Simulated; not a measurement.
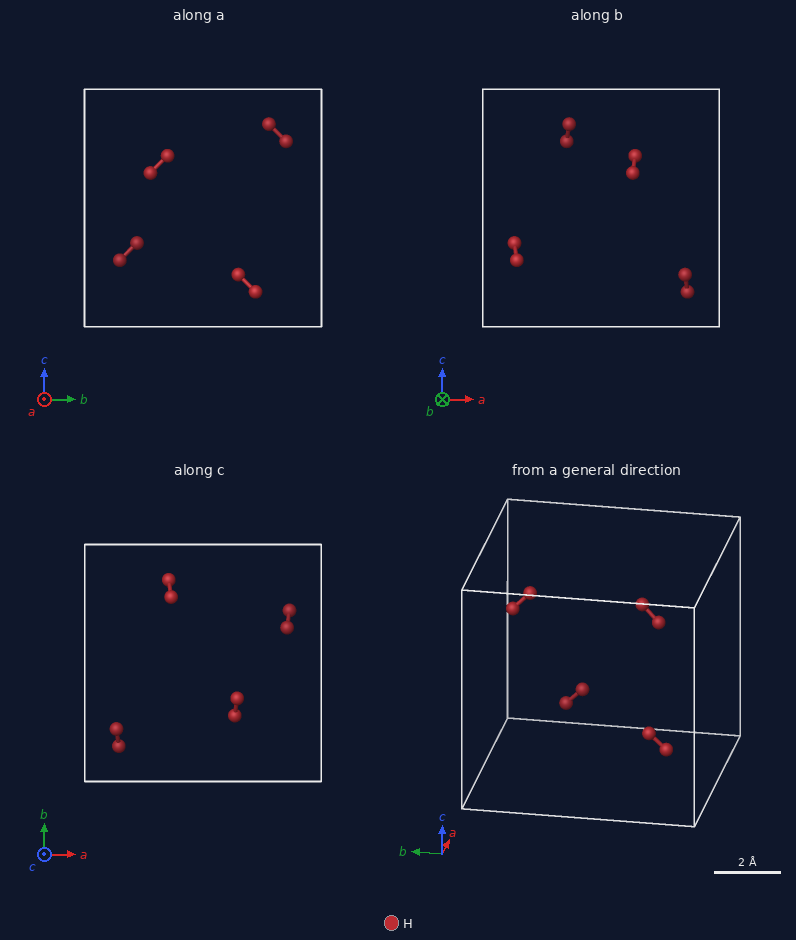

Drawn in the ball-and-stick manner and seen along the a axis, along the b axis, along the c axis and from a general direction. One conventional unit cell is framed, with atoms on its boundary repeated.

The lattice constants are a = 7.18 Å, b = 7.19 Å, c = 7.21 Å, α = 90.00°, β = 90.00°, γ = 90.00°.

Q: How many atoms belong to the cell?

A: 8 (hydrogen), counting shared atoms by their share.

Q: Which space group does it belong to?

A: P2_12_12_1 (No. 19), with H on 4a and H on 4a.

Q: What are the neighbours of H?

A: One H at about 0.7 Å.

Q: What kind of network do the bonds form?

A: The bonds build separate H2 groups.

The initial geometry was a structure listed in the Materials Project. Earlier steps of the study may have refined or changed the cell and positions. It went into a calculation with the program.

Run time: the PBE single point behind this (16 atoms in its input) took 1.4 s of wall time on 4 threads (processor not recorded). The program was a development build.
